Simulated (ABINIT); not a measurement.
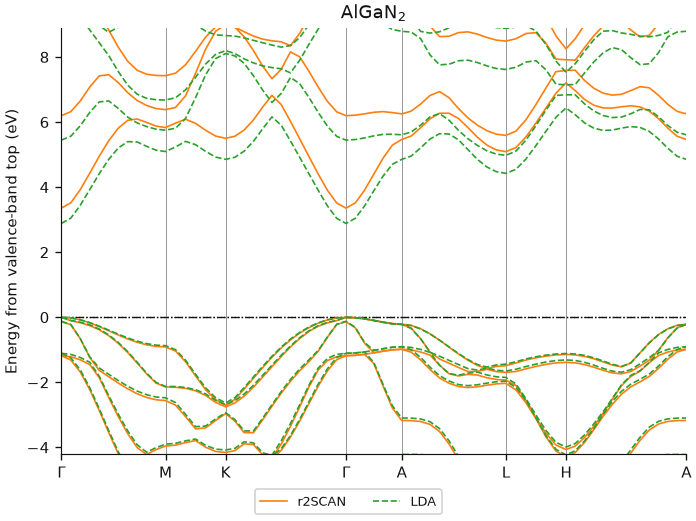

Band structures of AlGaN2, space group P3m1 (No. 156), 4 atoms in the cell (a = 3.145 Å, c = 5.097 Å (hexagonal axes)), by two methods on the same cell. Each is counted from its own valence-band top.

Q: How do the methods compare?

A: r2SCAN gives a gap of 3.36 eV along the path and LDA gives a gap of 2.89 eV along the path. Over the top 3 filled bands the two differ by 0.04 eV on average.

Settings. r2SCAN: JTH PAW PBE v2.0, no spin polarisation, no spin-orbit coupling, 10×10×5 k mesh, 844 eV cutoff, Fermi-Dirac smearing of 0.05 eV (ABINIT). LDA: JTH PAW LDA v2.0, no spin polarisation, no spin-orbit coupling, 10×10×5 k mesh, 707 eV cutoff, Fermi-Dirac smearing of 0.05 eV (ABINIT 10.8.3 (patched build)).

Bands are joined in order of energy. The cell is at −5 GPa in LDA and 3 GPa in r2SCAN. LDA, GGA and most meta-GGA functionals understate gaps. The cell comes from a database of computed structures, and whether it is the stable form of this composition wasn't checked. r2SCAN: the PAW data sets were made with another functional.

Wall time of the runs with 4 atoms in the input: LDA band structure, 98 s; r2SCAN band structure, 6.1 min. They ran on one thread of Arm Neoverse V2. Launch command: `abinit run.abi > log 2>&1`. This isn't a like-for-like benchmark. The hosts were shared with other jobs, which can slow a run.
